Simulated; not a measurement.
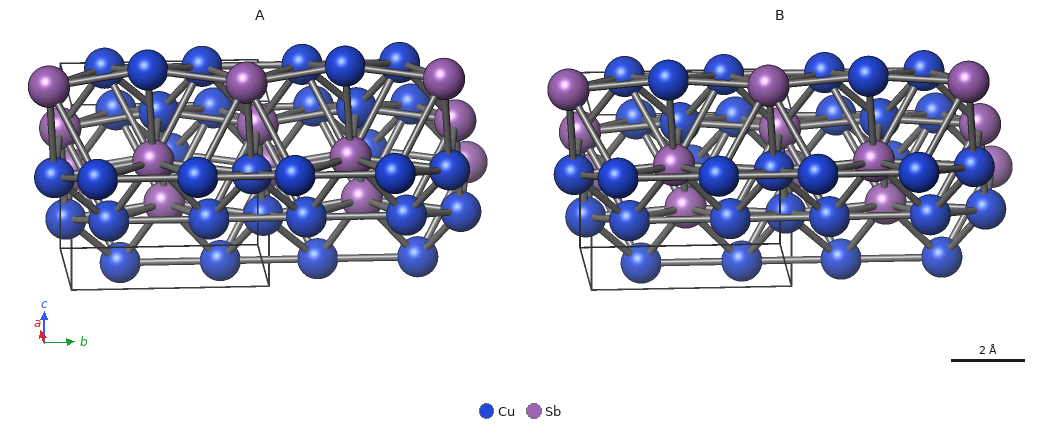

Two geometries of crystalline Cu$_{3}$Sb (built on the database_59 type), drawn at one scale. One is the start of a relaxation, the other its converged end. Style: ball-and-stick. Shown: the cell of the calculation, repeated 2 × 2 × 1 with one cell outlined, from a free direction.

The calculation used DFT PBE, scalar-relativistic, plane waves, PAW. (plane-wave cutoff 420 eV; k-point mesh 10 × 8 × 8; occupations gaussian; smearing width 0.1 eV; no spin polarisation; cell and atoms relaxed; force threshold 0.01 eV/Å; at most 80 steps)

Which geometry has the lower energy?

Structure A is the relaxed one. Case: structure listed in a database for this formula (Pmmn, No. 59). The largest moves relative to the cell, 0.14 Å, are those of Cu atoms. By element the largest moves are Cu 0.14 Å, Sb 0.05 Å. The volume changes by +2.3 %, with a 4.344 → 4.257 Å (−2.0 %), b 5.499 → 5.430 Å (−1.3 %), c 4.983 → 5.269 Å (+5.7 %). Some distances before and after: Cu–Sb 2.792 → 2.926 Å, Cu–Sb 2.890 → 2.984 Å, Cu–Sb 2.827 → 2.919 Å, Cu–Cu 2.669 → 2.603 Å. The space group stays Pmmn (No. 59). The energy falls by 5.3 meV per atom in 6 accepted moves (8 points after the start). Largest force component: 0.072 eV/Å at the start, 0.0052 eV/Å at the end. The pressure goes from 1.10 to −0.01 GPa. The line search rejected the trial step at point 6 of the run, counted from 0. At 1 point the geometry stayed and the basis and grid were re-selected for the new cell (energy shift of 0.2 meV per atom at most each time). Cost: 18 min on 1 thread of Arm Neoverse V2, on a shared host, peak memory 1.2 GiB.
